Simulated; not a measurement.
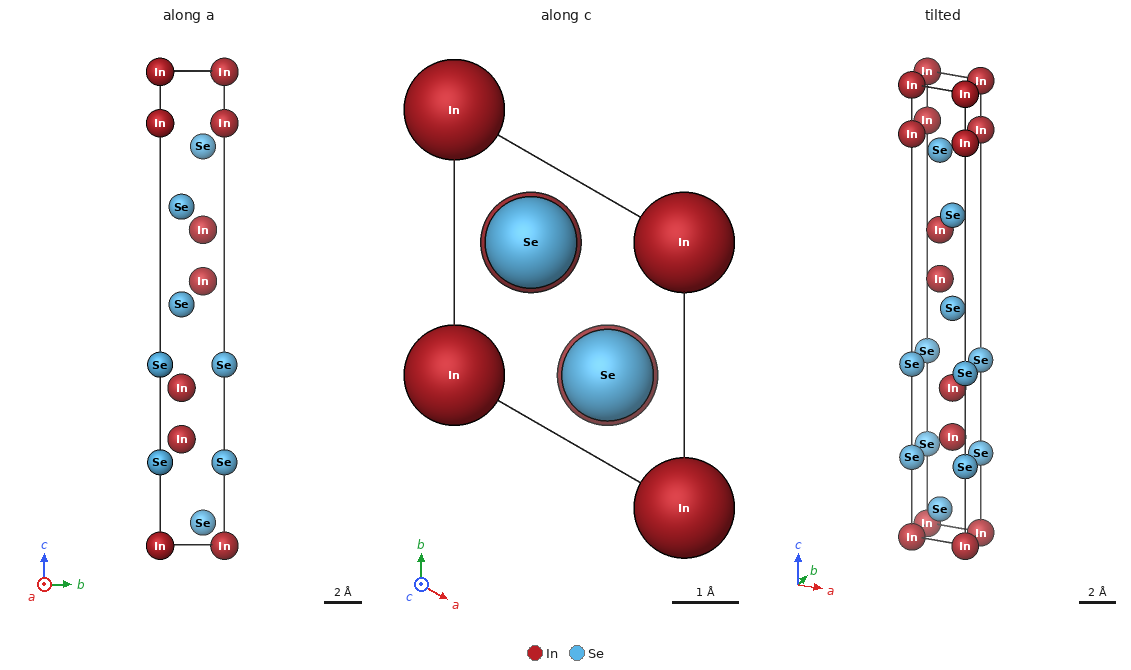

Structure drawing (spheres-only), viewed along the a axis, along the c axis and slightly off an axis. The edges of the conventional unit cell are marked. Cell: a = 4.047 Å, b = 4.047 Å, c = 25.826 Å, α = 90.00°, β = 90.00°, γ = 120.00°.

What can be read from this drawing?

The stoichiometry is InSe. The lattice is rhombohedral (trigonal R) and the space group R3m (No. 160). Counting shared atoms by their share gives 6 In, 6 Se, or 12 atoms. Each In atom has three Se and one In in a distorted tetrahedral arrangement (about 2.7 Å to Se, 2.8 Å to In) around it. The Se atoms are each bonded to three In in a trigonal pyramidal arrangement at about 2.7 Å.

It goes back to a structure listed in the Materials Project. Earlier steps of the study, as a rule a relaxation of our own, may have changed the cell and positions, so they can lie some per cent off the listed ones. It was run through an electronic-structure code as a DFT input.

Run time: a run of the LDA single point behind this (4 atoms in its input) needed 1.4 s of wall time on 4 threads of Intel Xeon 6975P-C (Granite Rapids), with a peak memory of 0.45 GiB. The host was shared, and the program was a development build.
